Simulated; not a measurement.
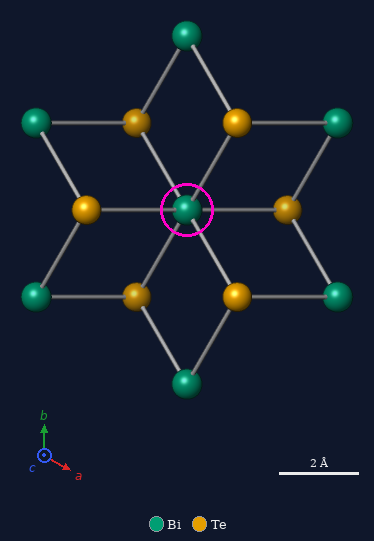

Perfect Bi2Te3. Style: ball-and-stick. Shown: the atoms within 5.4 Å of one point, in a slice 5.0 Å thick across the line of sight, along the c axis.

Level of theory: DFT PBE, scalar-relativistic, plane waves, PAW. Settings: plane-wave cutoff 420 eV; k-point mesh 2 × 2 × 2; occupations gaussian; smearing width 0.01 eV; no spin polarisation. The cell is small and the k-mesh coarse, so the numbers are rough. The axes drawn are those of the host's conventional cell.

A bismuth atom is replaced by aluminium at the ringed place, in charge state 0. The supercell has 35 sites, and the atoms are relaxed at the host's cell.

> How do the neighbours respond?

In the host the Bi atom has 6 Te at 3.09 to 3.29 Å; the Al atom ends with 6 Te at 2.82 to 2.95 Å. Of the host's atoms, a tellurium atom moves furthest from its site, by 0.40 Å. The Al atom itself moves about 0.22 Å from where it was put, the exact value depending on how a shift of the host is counted.

The relaxed defect, seen from the same direction:

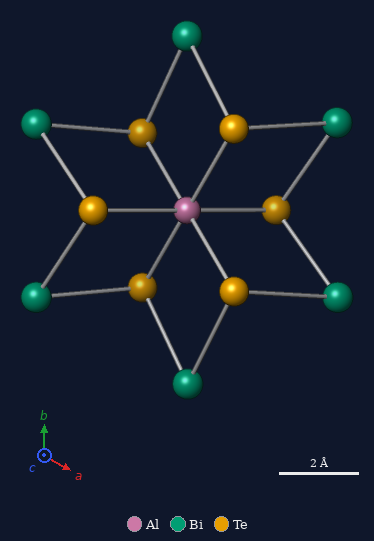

Limits of the set-up: without a dispersion correction the spacing of layers or molecules that only dispersion holds together is unreliable.

Wall-clock times with 35 atoms in the input, where recorded: PBE single point, 20 s on 4 threads of Intel Xeon 6975P-C (Granite Rapids); PBE relaxation, 11 min on 4 threads of AMD EPYC 7R43 (Zen 3). This isn't a like-for-like benchmark. The machines were shared, so the times are rough. The program was a development build.
